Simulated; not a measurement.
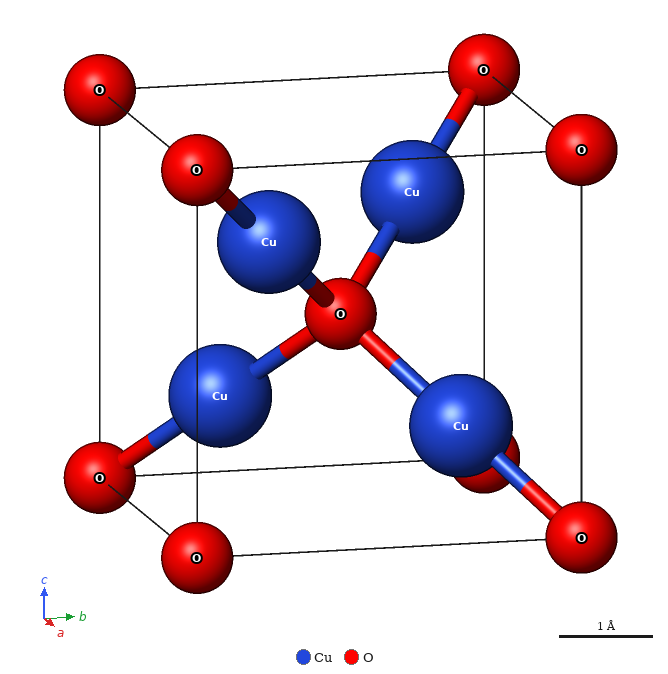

A ball-and-stick rendering, viewed slightly off an axis. Thin lines show the conventional unit cell, with boundary atoms drawn in all their periodic places. Cell: a = 4.30 Å, b = 4.30 Å, c = 4.30 Å, α = 90.00°, β = 90.00°, γ = 90.00°.

The structure was taken from a structure as deposited in the Crystallography Open Database. Earlier steps of the study may have refined or changed the cell and positions. A calculation with the program used it as input.

> What structure is drawn here?

The material is Cu2O. It belongs to space group Pn-3m (No. 224) and has a primitive cubic lattice. The structure is of the kind named cuprite (Cu₂O) type. The cell holds 6 atoms (4 Cu, 2 O), Z = 2. The neighbours of Cu are two O in a linear arrangement at about 1.9 Å. Around each O lie four Cu in a tetrahedral arrangement at about 1.9 Å. The bonds build a three-dimensional framework.

Run with an electronic-structure code, DFT PBE, scalar-relativistic, plane waves, PAW and these settings: wavefunction cutoff 420 eV, the zone sampled with 8×8×8 points, Gaussian smearing of 0.02 eV, no spin polarisation.

> Does it come out as a metal, or with a gap?

A semiconductor at this level, with a gap of 0.48 eV, direct.

> State the Bader charges by element.

Cu +0.54 e; O -1.08 e.

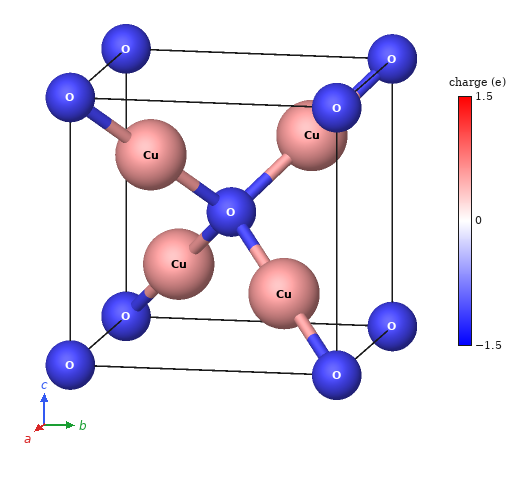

The atoms coloured by those charges. The run's cell of 6 atoms is drawn.

> Are forces and stress small enough to call this relaxed?

Yes. All forces vanish to within 0.01 eV/Å. The pressure is 0.0 GPa, close to zero.

A run of the PBE single point behind this (6 atoms in its input) took 78 s (wall time) on one thread of Arm Neoverse V1. Launch command: `dft run input.yaml --threads 1 --pin off --max-ram 2560MiB --backend cpu --events-out ev --progress --plain --runs-dir out`. The host was shared, so the time is rough. The program was a development build.
